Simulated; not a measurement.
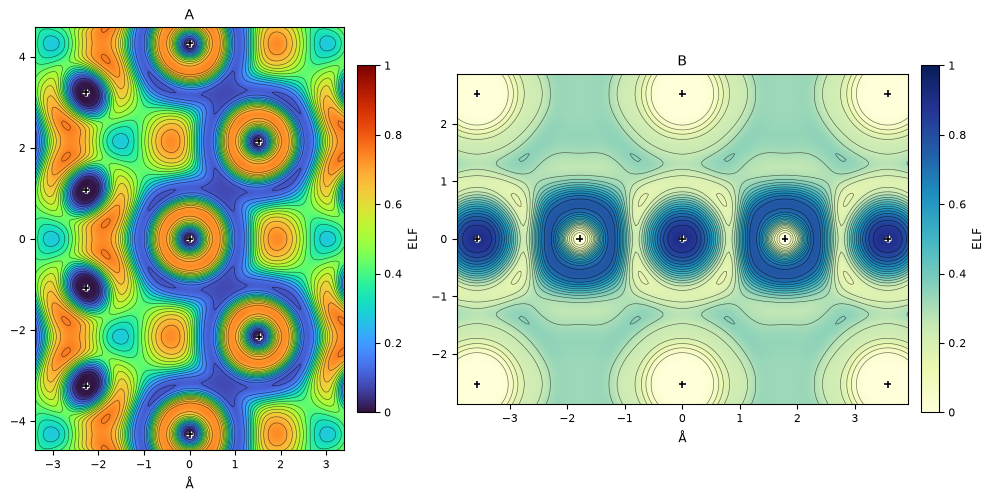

The ELF of 2 systems, each on a plane through atoms (crosses mark nuclei in the plane).

Computed with DFT PBEsol, scalar-relativistic, plane waves, PAW.

System 1: ScB₂, the (101̄) plane of the conventional cell. Space group Fd-3m; a cell that goes back to a database of computed crystals (as listed there, or changed since), not necessarily the ambient phase.

```yaml
crystal:
  lattice:
    - [6.06779, 0.00000, 0.00000]
    - [0.00000, 6.06779, 0.00000]
    - [0.00000, 0.00000, 6.07038]
  atoms:
    - { symbol: Sc, position: [0.00000, 0.00000, 0.50000] }
    - { symbol: Sc, position: [0.50000, 0.50000, 0.50000] }
    - { symbol: Sc, position: [0.50000, 0.00000, 0.00000] }
    - { symbol: Sc, position: [0.00000, 0.50000, 0.00000] }
    - { symbol: Sc, position: [0.25000, 0.25000, 0.75000] }
    - { symbol: Sc, position: [0.75000, 0.75000, 0.75000] }
    - { symbol: Sc, position: [0.75000, 0.25000, 0.25000] }
    - { symbol: Sc, position: [0.25000, 0.75000, 0.25000] }
    - { symbol: B, position: [0.12500, 0.12500, 0.12500] }
    - { symbol: B, position: [0.62500, 0.62500, 0.12500] }
    - { symbol: B, position: [0.62500, 0.12500, 0.62500] }
    - { symbol: B, position: [0.12500, 0.62500, 0.62500] }
    - { symbol: B, position: [0.12500, 0.37500, 0.37500] }
    - { symbol: B, position: [0.62500, 0.87500, 0.37500] }
    - { symbol: B, position: [0.62500, 0.37500, 0.87500] }
    - { symbol: B, position: [0.12500, 0.87500, 0.87500] }
    - { symbol: B, position: [0.37500, 0.12500, 0.37500] }
    - { symbol: B, position: [0.87500, 0.62500, 0.37500] }
    - { symbol: B, position: [0.87500, 0.12500, 0.87500] }
    - { symbol: B, position: [0.37500, 0.62500, 0.87500] }
    - { symbol: B, position: [0.37500, 0.37500, 0.12500] }
    - { symbol: B, position: [0.87500, 0.87500, 0.12500] }
    - { symbol: B, position: [0.87500, 0.37500, 0.62500] }
    - { symbol: B, position: [0.37500, 0.87500, 0.62500] }
```

System 2: Mn₃ZnN, the (11̄0) plane of the conventional cell. Space group Pm-3m; changed on purpose from its base cell (volume × 0.88); computed pressure about 42 GPa in this cell; spin-polarised.

### Match each panel to its system.

Panel A is system 1, ScB₂: the plane holds Sc and B. Sc–B (2.52 Å): the ELF peaks at about 0.70 in the valence shell of B, 0.8 Å from its nucleus, and is about 0.20 at the midpoint. Panel B is system 2, Mn₃ZnN: the plane holds Mn, Zn and N. Mn–N (1.79 Å): the ELF peaks at about 0.80 in the valence shell of N, 0.6 Å from its nucleus, and is about 0.30 at the midpoint (no localised pair shows between them).

Wall times: PBEsol cell relaxation (12 atoms), 25 s on 2 threads of Arm Neoverse V2; PBEsol single point (5 atoms), 26 s on one thread of Arm Neoverse V1. Launch command of the longer: `dft run input.yaml --threads 1 --pin off --max-ram 2560MiB --backend cpu --events-out ev --progress --plain --runs-dir out`. The times give a sense of scale, and aren't a controlled comparison. The hosts were shared, and the program was a development build.
